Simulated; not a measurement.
MgPd: several calculations on one system

Part 1: Vibrations

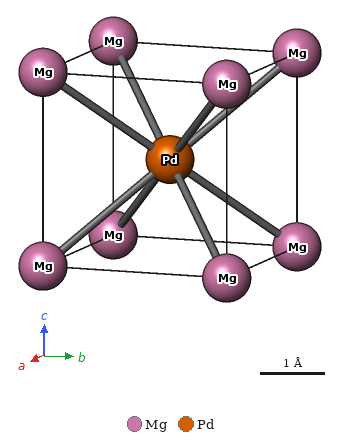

Phonons of solid MgPd relaxed at 3 GPa, space group Pm-3m (No. 221), at the zone centre. Style: ball-and-stick. Shown: the cell of the calculation, slightly off an axis.

The calculation used DFT LDA, scalar-relativistic, plane waves, PAW.

The input:
```yaml
crystal:
  lattice:
    - [3.0778200182, 0.0, 0.0]
    - [0.0, 3.0778200182, 0.0]
    - [0.0, 0.0, 3.0778200182]
  atoms:
    - { symbol: Mg, position: [0.0, 0.0, 0.0] }
    - { symbol: Pd, position: [0.5, 0.5, 0.5] }
basis:
  ecutwfc: 420
kpoints:
  mp_grid: { grid: [14, 14, 14] }
hamiltonian:
  xc: lda
scf:
  occupations: { method: fermi_dirac, width: 0.15 }
output:
  eigenvalues: true
phonons:
  method: dfpt
  eigenvectors: true
```

Launched with:
```bash
dft run input.yaml --threads 1 --pin off --max-ram 3072MiB --backend cpu --events-out ev --progress --plain --runs-dir out
```

The frequencies depend somewhat on the k-mesh and the smearing.

Which optical modes does it have, at what frequencies, and is it stable there?

The calculation's cell holds 2 atoms, so there are 3 optical modes, in 1 level. The optical modes span T₁u. No level is unstable.

| level | symmetry | frequency (cm⁻¹) | activity |
| --- | --- | --- | --- |
| 1 | T₁u | 268 | infrared-active |

In this calculation the crystal has no gap, so free carriers would screen its infrared response.

The modes drawn as arrows (one member of each degenerate set):

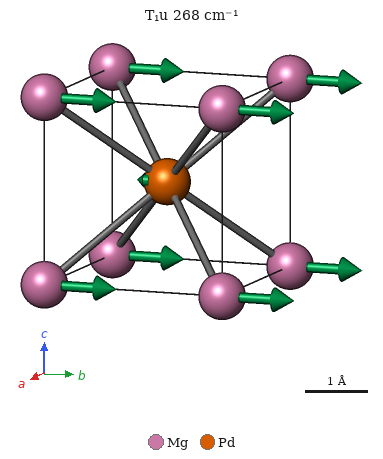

Part 2: Softest mode

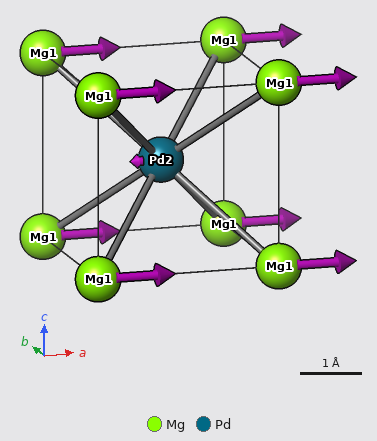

The lowest optical mode of crystalline MgPd, space group Pm-3m (No. 221), at the zone centre. The purple arrows are the displacements of the atoms (eigenvector over the root of the mass), of arbitrary overall length and sign. A ball-and-stick model of the cell of the calculation, seen slightly off an axis.

The calculation used DFT LDA, scalar-relativistic, plane waves, PAW. (plane-wave cutoff 420 eV; k-point mesh 14 × 14 × 14; occupations fermi dirac; smearing width 0.15 eV; no spin polarisation)

The frequencies depend somewhat on the k-mesh and the smearing.

Is the structure stable against all modes at this point?

Answer. Yes: this softest mode has a real frequency, and so have all others here. That speaks for this wave vector alone: the rest of the zone isn't judged here. This is the T₁u mode (triply degenerate; one member of the set is drawn) at 256 cm⁻¹, the only optical level, infrared-active by symmetry. The Mg sublattice moves against the Pd sublattice, along a; the kinetic energy is shared as Mg 81 %, Pd 19 %. In this calculation the crystal has no gap, so free carriers would screen its infrared response.

Part 3: Softest mode

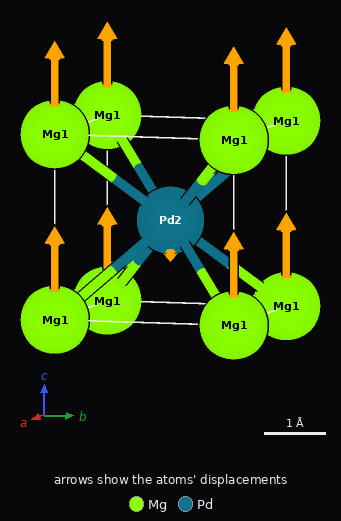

The lowest optical mode of solid MgPd at 0.98 times its rest volume, space group Pm-3m (No. 221), at the zone centre. The orange arrows are the displacements of the atoms (eigenvector over the root of the mass), of arbitrary overall length and sign. Style: ball-and-stick. Shown: the cell of the calculation, slightly off an axis.

Level of theory: DFT LDA, scalar-relativistic, plane waves, PAW. Set-up: plane-wave cutoff 420 eV; k-point mesh 14 × 14 × 14; occupations fermi dirac; smearing width 0.15 eV; no spin polarisation.

The frequencies depend somewhat on the k-mesh and the smearing.

Is the structure stable against all modes at this point?

Yes: this softest mode has a real frequency, and so have all others here. That speaks for this wave vector alone: the rest of the zone isn't judged here. This is the T₁u mode (triply degenerate; one member of the set is drawn) at 266 cm⁻¹, the only optical level, infrared-active by symmetry. The Mg sublattice moves against the Pd sublattice, along c; the kinetic energy is shared as Mg 81 %, Pd 19 %. In this calculation the crystal has no gap, so free carriers would screen its infrared response.

Time and hardware: 3 timed runs behind this (LDA phonon) needed 31 to 32 s of wall time each, on one thread of Arm Neoverse V2. The hosts were shared, so the times are rough. The program was a development build.
